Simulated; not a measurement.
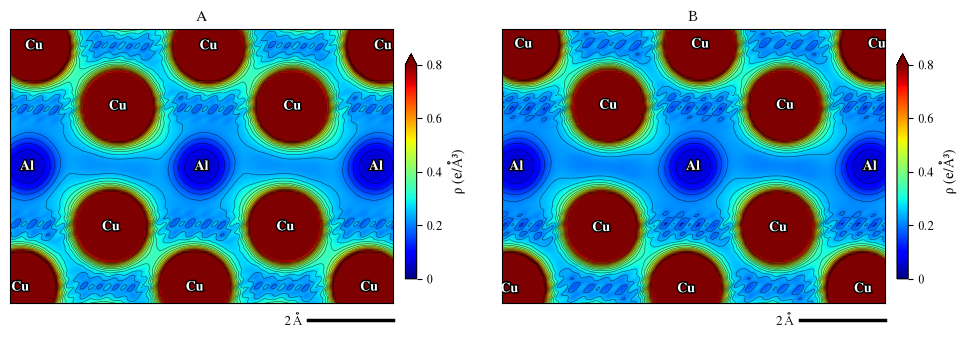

AlCu3. The valence pseudo-density of two cells that differ in size, on the (011̄) plane of each (indices in the axes of the calculation cell), at one length scale and on one colour scale; one has 11.6 and the other 12.0 Å³ an atom.

Space group R-3m; a point of a scan over the structure, not its minimum; a cell that goes back to a database of computed crystals (as listed there, or changed since), not necessarily the ambient phase; computed without spin polarisation; PAW files of the earlier set (soft_1).

The calculation used an electronic-structure code, DFT LDA, scalar-relativistic, plane waves, PAW.

In a PAW calculation such maps are meaningful between the atoms, not at the nuclei.

The larger cell:

```
CELL_PARAMETERS angstrom
0.11788 2.94703 2.94703
2.94703 0.11788 2.94703
2.94703 2.94703 0.11788
ATOMIC_POSITIONS crystal
Al 0.00000 0.00000 0.00000
Cu 0.50000 0.50000 0.50000
Cu 0.25000 0.25000 0.25000
Cu 0.75000 0.75000 0.75000
```

The smaller cell: a = 4.115 Å, b = 4.115 Å, c = 4.115 Å, α = 57.35°, β = 57.35°, γ = 57.35°.

Q: Which is the denser cell? Describe the effect of the change.

A: Panel A is the smaller cell, by 4 % in volume. From the larger cell to the smaller, the shortest Al–Cu contact goes from 2.47 to 2.44 Å; Cu–Cu goes from 2.47 to 2.44 Å, and the density at its midpoint from 0.31 to 0.33 e/Å³; the pressure goes from −5 to 0.7 GPa.

Run times: of two timed runs behind this (LDA single point; inputs of 4 atoms), the shorter needed 61 s of wall time and the longer 66 s, on 2 threads of Arm Neoverse N1. Launch command: `dft run input.yaml --threads 2 --pin off --max-ram 4096MiB --backend cpu --events-out ev --progress --plain --runs-dir out`. The hosts were shared, and the program was a development build.
